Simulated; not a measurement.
System: AlNi₃, space group P6_3/mmc (No. 194), 8 atoms in the cell.

Space group P6_3/mmc (No. 194). a = 5.072 Å, b = 5.072 Å, c = 4.078 Å, α = 90.00°, β = 90.00°, γ = 120.00°
| atom | site | symmetry | x | y | z |
| --- | --- | --- | --- | --- | --- |
| Al | 2d | -6m2 | 0.6667 | 0.3333 | 0.2500 |
| Ni | 6h | mm2 | 0.3294 | 0.1647 | 0.7500 |

Computed with an electronic-structure code: DFT PBE, scalar-relativistic, plane waves, PAW, no spin polarisation, 12×12×10 k mesh, Gaussian smearing of 0.1 eV.

What does the calculation give for the electronic structure? The path is Γ–M–K–Γ–A–L–H–A|L–M|H–K.

A metal: bands cross the Fermi level along this path. The last band that the electron count would fill rises to 0.42 eV above the Fermi level at A, leaving holes there, and the next band dips to 0.19 eV below it between H and K, holding electrons: an overlap of 0.61 eV. The density of states at the Fermi level isn't well fixed here: it changes fast, and within 0.3 eV it runs from 2.3 to 18 per eV and cell. Over the range shown, the centre of the Ni 3d weight lies 1.5 eV below the Fermi level, and about 90 % of the shell is filled.

The run has no spin polarisation, so a magnetic state may lie lower.

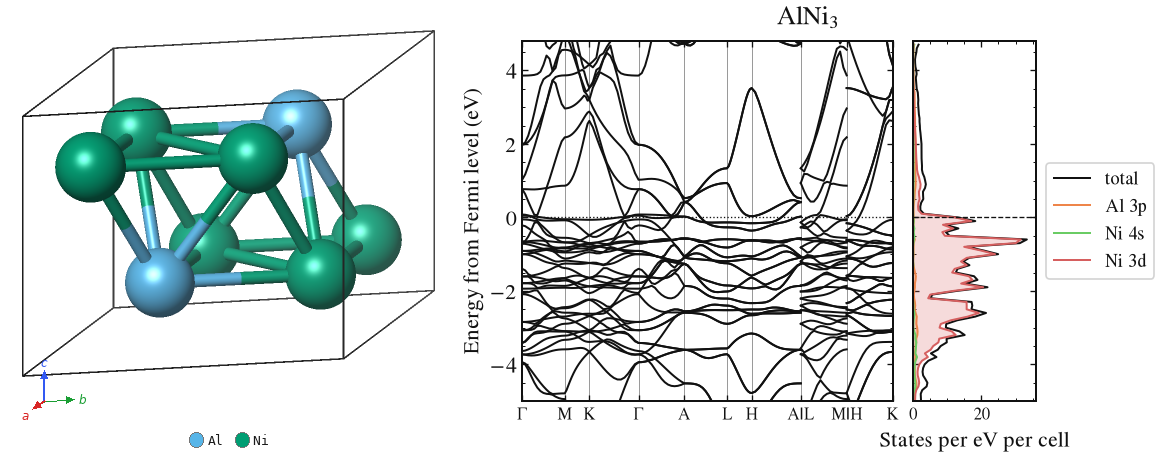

Band structure and density of states, beside the structure. Energies are counted from the Fermi level. The partial curves are projected on Löwdin-orthogonalised atomic shells.

Time and hardware: the PBE single point behind this (8 atoms in its input) needed 3.4 min (wall time) on one thread of Arm Neoverse V1, with a peak memory of 1 GiB. Launch command: `dft run input.yaml --threads 1 --pin off --max-ram 2560MiB --backend cpu --events-out ev --progress --plain --runs-dir out`. The host was shared, and the program was a development build.
